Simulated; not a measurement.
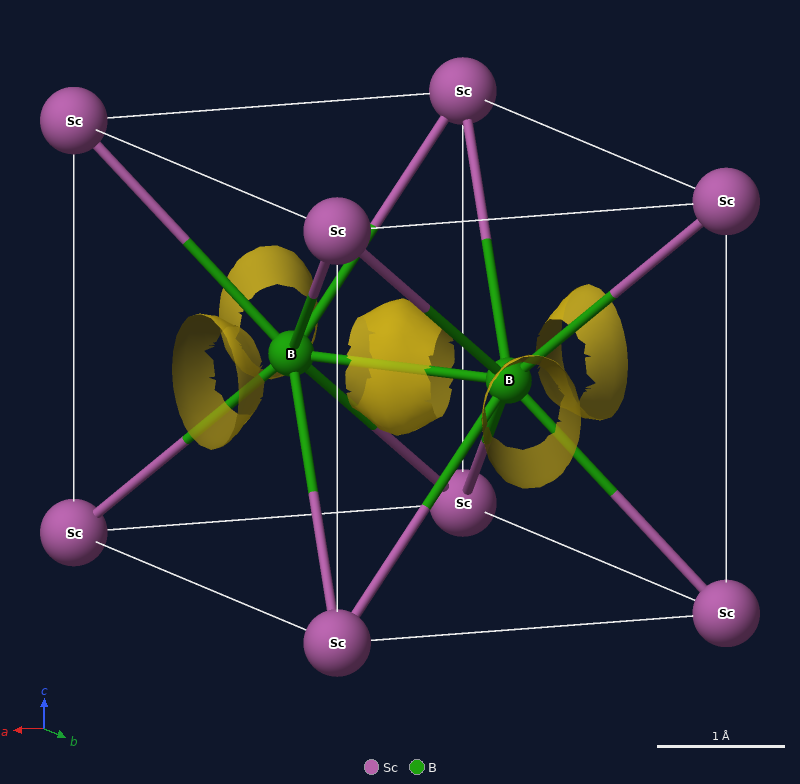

ScB₂. Density of the crystal less the sum of free-atom densities: yellow surfaces at +0.08, none at −0.08 e/Å³, in the conventional cell seen at an oblique angle (the regions close to the nuclei are left out). Cores are masked to 1.0 Å (Sc) and 0.7 Å (B).

Space group P6/mmm; the calculation finds a residual pressure of about −10 GPa at this fixed cell.

The calculation used DFT LDA, scalar-relativistic, plane waves, PAW.

Core electrons are frozen (PAW), so the fields are smoothed inside the atomic spheres.

Input file:

```
crystal:
  lattice:
    - [3.15, 0.0, 0.0]
    - [-1.575, 2.7279800219, 0.0]
    - [0.0, 0.0, 3.52]
  atoms:
    - { symbol: Sc, position: [0.0, 0.0, 0.0] }
    - { symbol: B, position: [0.3333333333, 0.6666666667, 0.5] }
    - { symbol: B, position: [0.6666666667, 0.3333333333, 0.5] }
basis:
  ecutwfc: 420
  fft_grid_basis: typed
kpoints:
  mp_grid: { grid: [12, 12, 10] }
hamiltonian:
  xc: lda
  pseudopotentials: { kind: paw }
scf:
  occupations: { method: gaussian, width: 0.05 }
output:
  forces: true
  stress: true
  eigenvalues: true
  bader: true
  write_density: true
  volumetric_format: npy
  elf: true
```

Launched as:

```sh
dft run input.yaml --threads 1 --pin off --max-ram 2560MiB --backend cpu --events-out ev --progress --plain --runs-dir out
```

The picture shows the conventional cell (a = 3.15 Å, b = 3.15 Å, c = 3.52 Å, α = 90.00°, β = 90.00°, γ = 120.00°).

Read the map: where is density gained and where lost?

B–B (1.82 Å): Δρ is +0.16 e/Å³ at the midpoint, where it peaks: a build-up of bond charge.
B–Sc (2.53 Å): Δρ is about zero at the midpoint, so little or no bond charge builds up halfway.
Sc–Sc (3.15 Å): Δρ is −0.02 e/Å³ at the midpoint.
Over the whole cell, outside the masked cores, the largest gain, 0.16 e/Å³, lies 0.9 Å from a boron nucleus, and the largest loss lies at the edge of the masked core of Sc.
The rearranged charge, half the integral of |Δρ|, is about 0.13 e an atom.
Bader charges: Sc +1.45 and B −0.73 e. Among metals such charges hang on how the charge between the atoms is shared out.

Does the calculation give a gap?

It is a metal at this level of theory.

Cost: the run behind this (3 atoms in its input) took 30 s on one thread of Arm Neoverse N1, with a peak memory of 0.32 GiB. The host was shared, and the program was a development build.
